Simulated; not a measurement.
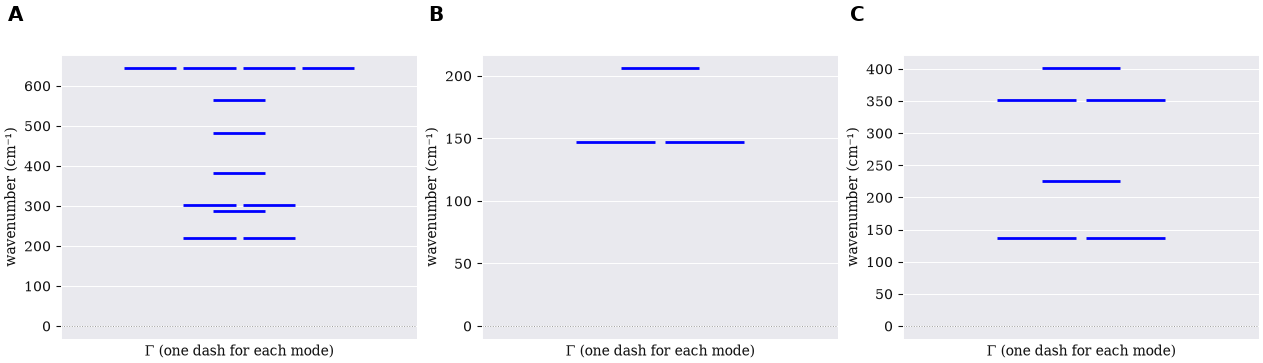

Each panel shows the zone-centre optical phonon frequencies (the three acoustic modes are left out) for one of these solids: MgAl₂C₂, P-3m1 (No. 164), 11.4 Å³/atom; NbRh, P4/mmm (No. 123), 15.7 Å³/atom; Y₂C, R-3m (No. 166), 22.3 Å³/atom.

How it was computed, with an electronic-structure code: harmonic phonon frequencies at the zone centre with atoms at rest in the given cell, without the long-range term of polar modes, the three translations left out, imaginary frequencies are negative; plane waves with PAW datasets, Γ-centred k mesh. Level: PBEsol, no spin polarisation.

Q: Which panel belongs to which solid?

A: A is MgAl₂C₂ (modes from 219.5 to 648.4 cm⁻¹); B is NbRh (modes from 147.3 to 206.1 cm⁻¹); C is Y₂C (modes from 136.9 to 401.1 cm⁻¹).

For NbRh, limits of the calculation: metal sensitive to the k mesh.

For Y₂C, limits of the calculation: a known weakness of the program can leave such a cell on a higher state; metal sensitive to the k mesh.

Cost: 3 timed runs behind this (PBEsol phonon) took 1.9 to 6 min of wall time each, on one thread of Arm Neoverse V1 or Arm Neoverse V2. The hosts were shared with other jobs. The program was a development build.
